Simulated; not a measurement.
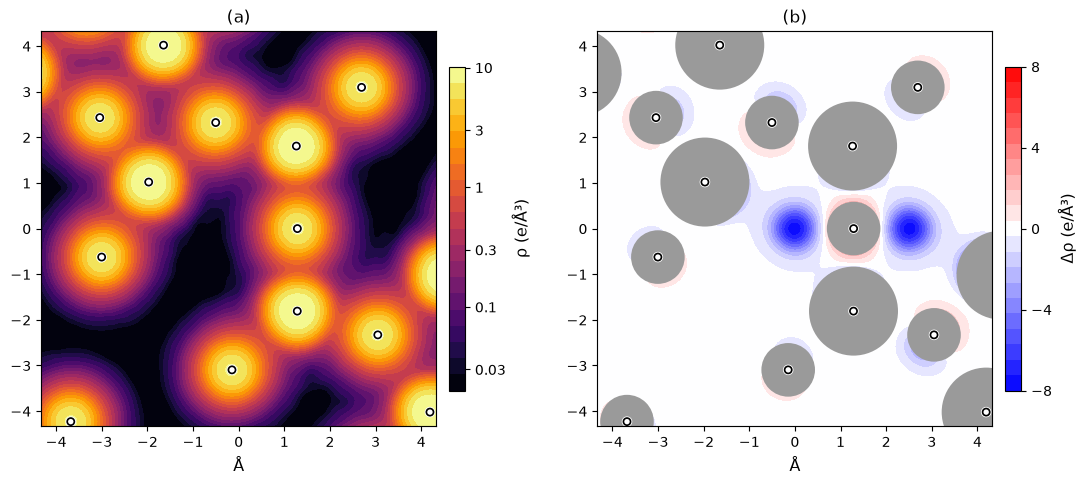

A point defect in TiO2, in a 48-site supercell (relaxed): (a) valence pseudo-density and (b) its difference from the perfect crystal, on a plane through the defect site (centre) and two of its neighbours; periodic copies of the defect may show near the edges. Circles mark nuclei; grey discs cover the cores in (b).

Host space group C2/c; k mesh 2×2×1, Gaussian smearing of 0.05 eV; spin-polarised. The host cell comes from a database of computed structures, not from a measurement. Periodic copies of the defect are only 7.7 Å apart, so its states may overlap. The defect started at one place with small seeded moments; other sites and spin states weren't tried.

All numbers below come from DFT PBE, scalar-relativistic, plane waves, PAW.

> Which defect is it: an oxygen vacancy, interstitial H or a titanium vacancy?

An oxygen vacancy: the site holds no atom, and the density that its bonds or shells gave is missing. Counted by group (filled d shells left out), the cell holds 6 valence electrons fewer than the perfect one, and a moment of 0.3 μB.

Run times: 4.3 min (neutral defect) and 7.6 s (perfect supercell), on 4 threads of Arm Neoverse V1, on a shared host.
